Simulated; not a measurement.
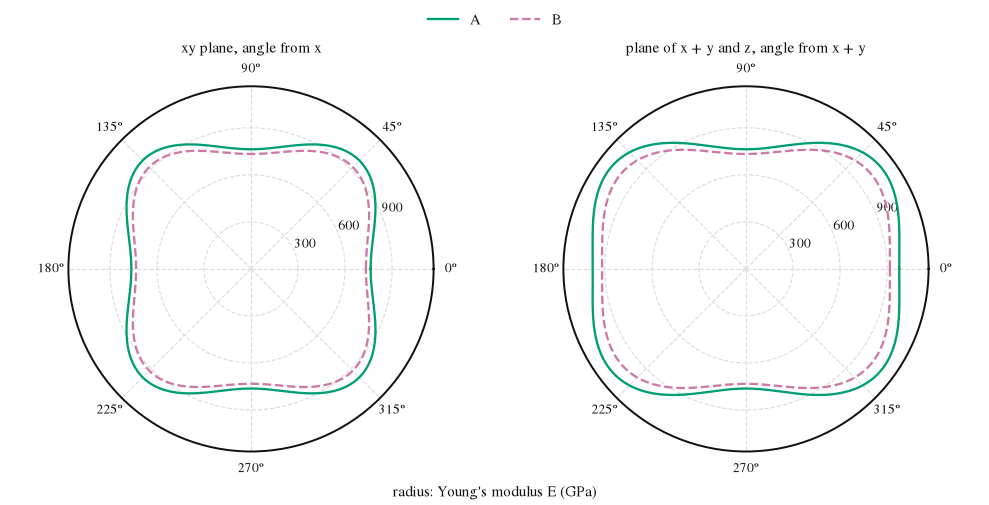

The figure compares two calculations of the directional Young's modulus. The first is for BN, space group F-43m (No. 216).

The given structure:
```yaml
crystal:
  lattice:
    - [0.00000, 1.78111, 1.78111]
    - [1.78111, 0.00000, 1.78111]
    - [1.78111, 1.78111, 0.00000]
  atoms:
    - { symbol: B, position: [0.00000, 0.00000, 0.00000] }
    - { symbol: N, position: [0.75000, 0.75000, 0.75000] }
```

How it was computed, with an electronic-structure code: elastic stress-strain coefficients at zero temperature from small strains of the given cell, Voigt order xx yy zz yz xz xy, Cartesian axes of the cell vectors; plane waves with PAW datasets, Γ-centred k mesh. Level: PBEsol, no spin polarisation.

```tsv
setting	value
wave cutoff	420 eV
k mesh	12×12×12
occupations	fixed
ions	relaxed
strain amplitude	0.002
```

In the second, the cell is expanded by 2.9 % in volume, to 5.81 Å³/atom.

Question: Which of A and B is the second calculation, and what did the change do?

Answer: B. The bulk modulus falls from 438.8 to 396.8 GPa (−10 %), the shear modulus falls from 412.8 to 393.6 GPa (−4.7 %), the least Young's modulus over all directions falls from 762.9 to 732.7 GPa (−4.0 %) and the largest falls from 1078.3 to 1002.3 GPa (−7.0 %). The shift of the bulk modulus amounts to a pressure derivative K′ = −d ln K/d ln V of 3.50.

Two timed runs behind this (PBEsol elastic-constant; inputs of 2 atoms) needed 23 s of wall time each, on one thread of Intel Xeon 6975P-C (Granite Rapids). Launch command: `dft run input.yaml --threads 1 --pin off --max-ram 3072MiB --backend cpu --events-out ev --progress --plain --runs-dir out`. The hosts were shared, and the program was a development build.
